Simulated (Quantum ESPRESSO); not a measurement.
System: CO₂.

```cif
data_structure
_symmetry_space_group_name_H-M 'P 1'
_symmetry_Int_Tables_number 1
_cell_length_a 3.9495
_cell_length_b 3.9495
_cell_length_c 6.0281
_cell_angle_alpha 90.000
_cell_angle_beta 90.000
_cell_angle_gamma 90.000
_cell_volume 94.03
loop_
_atom_site_label
_atom_site_type_symbol
_atom_site_fract_x
_atom_site_fract_y
_atom_site_fract_z
_atom_site_occupancy
O1 O 0.33480 0.25000 0.62500 1
O2 O 0.83480 0.75000 0.12500 1
O3 O 0.16520 0.25000 0.12500 1
O4 O 0.66520 0.75000 0.62500 1
O5 O 0.25000 0.66520 0.37500 1
O6 O 0.75000 0.16520 0.87500 1
O7 O 0.75000 0.33480 0.37500 1
O8 O 0.25000 0.83480 0.87500 1
C1 C 0.00000 0.00000 0.00000 1
C2 C 0.50000 0.50000 0.50000 1
C3 C 0.00000 0.50000 0.25000 1
C4 C 0.50000 0.00000 0.75000 1
```

Space group I-42d; a structure from a database of computed crystals, not necessarily the ambient phase.

Theory: Kohn-Sham DFT of a periodic cell, PBE, SSSP 1.3 efficiency PBE in Quantum ESPRESSO 7.5.

What can the converged valence pseudo-density tell about the bonding?

Answer. C–O (1.40 Å): ρ is about 2.1 e/Å³ halfway.

Does the calculation make it a metal, or give it a gap?

Answer. It is gapped, with a Kohn–Sham gap of 7.7 eV on the k-point mesh (the band edges may lie off the mesh, which would make the gap smaller).

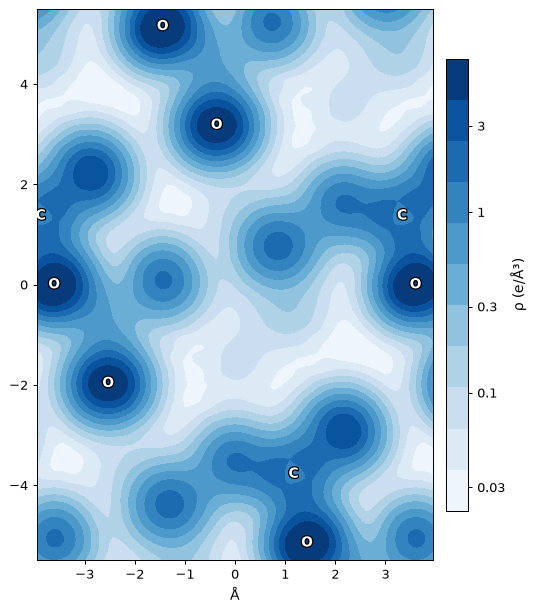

Computed valence pseudo-density on the (111) plane of the conventional cell. Atoms just off the plane (O, 0.4 Å away and C, 0.5 Å away) can leave unmarked features too.

In a pseudopotential calculation such maps are meaningful between the atoms, not at the nuclei.

A run of the PBE single point behind this (6 atoms in its input) took 23 s on 2 MPI ranks of Intel Xeon 6975P-C (Granite Rapids). The host was shared with other jobs.
